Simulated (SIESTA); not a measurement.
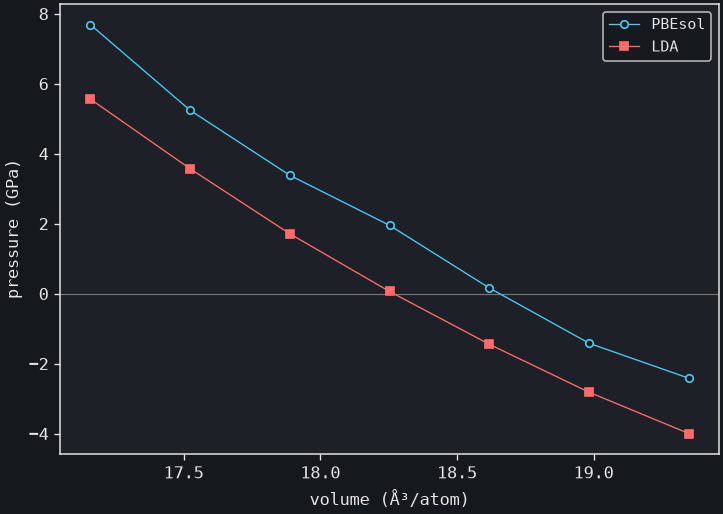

Computed with SIESTA 5.4.2: DFT in numerical atomic orbitals with pseudopotentials, no spin polarisation; energies at scaled volumes of the given cell, shape and fractions fixed, counted from the fit's minimum, third-order Birch-Murnaghan fit. All runs: no spin polarisation.

| setting | value |
| --- | --- |
| k mesh | 10×10×6 |
| occupations | Fermi–Dirac |
| smearing width | 0.05 eV |
| potentials | PseudoDojo 0.4 standard, converted to PSML, two zetas on semicore shells |

Caption: Pressure against volume, with one curve for each functional, for Ge (space group Cmcm).

The fitted equilibrium volumes, smallest first, are LDA 18.265, PBEsol 18.657 Å³/atom. The fitted bulk moduli, smallest first, are PBEsol 77.1, LDA 78.8 GPa. For PBEsol, the pressure falls from 7.69 GPa at volume 17.16 Å³/atom to −2.42 GPa at 19.35 Å³/atom, and changes sign near 18.66 Å³/atom. For LDA, the pressure falls from 5.56 GPa at volume 17.16 Å³/atom to −4.00 GPa at 19.35 Å³/atom, and changes sign near 18.27 Å³/atom.

Keep in mind: mulliken charges mean little with such far-reaching orbitals; the atomic fractions, and in a volume scan the shape, are frozen while scaling, which makes layered, chain and framework solids too stiff.

Wall times with 2 atoms in the input: PBEsol single point (7 runs), 70 to 79 s each; LDA single point (7 runs), 1.7 to 2.1 min each; PBEsol equation of state, 8.6 min; LDA equation of state, 13 min. They ran on one thread of Arm Neoverse V1 or Intel Xeon Platinum 8259CL (Skylake/Cascade Lake). The times give a sense of scale, and aren't a controlled comparison. The hosts were shared, so the times are rough.
